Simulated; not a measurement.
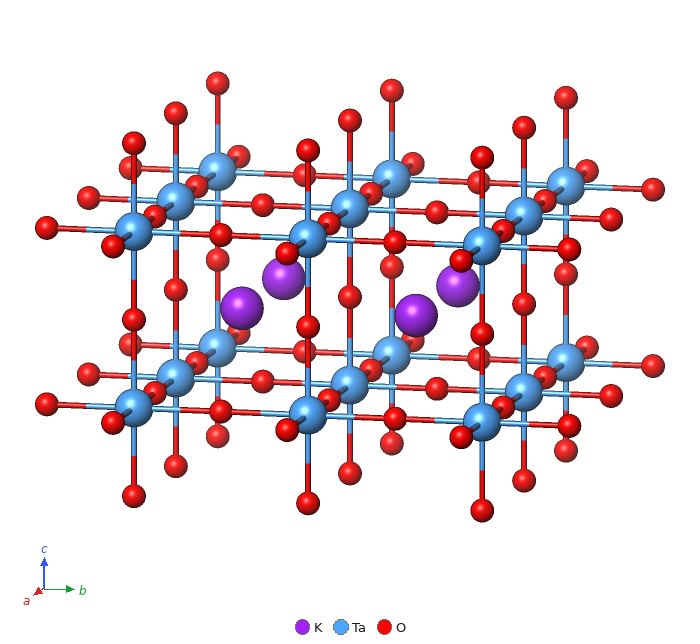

KTaO₃ (space group Pm-3m, No. 221). Coordinates: a calculation's input that goes back to an entry of the Crystallography Open Database (an earlier step may have relaxed or displaced it).

Bonds are taken as O–Ta below 2.2 Å; K is left out of the net, as the electropositive filling of the structure. Atoms with one bond or none are removed and atoms with two bonds are replaced by edges, until no such atom is left.

Q: What kind of net remains, and which atoms are its nodes?

A: A uninodal 6-connected, three-periodic net: Ta is a 6-connected node. O becomes part of the edges.

Q: Which named net is it?

A: It is the pcu net, known from NaCl, ReO3 and the B-X framework of perovskite.

Q: Is the net interpenetrated?

A: It is a single net, without interpenetration.

Q: Give the first four terms of the coordination sequence (nodes one, two, three … edges away).

A: Ta: 6, 18, 38, 66.

Q: How many nodes does the smallest cycle have?

A: Four.

Time and hardware: the PBEsol single point behind this (5 atoms in its input) took 3.8 s of wall time on one thread (processor not recorded). The program was a development build.
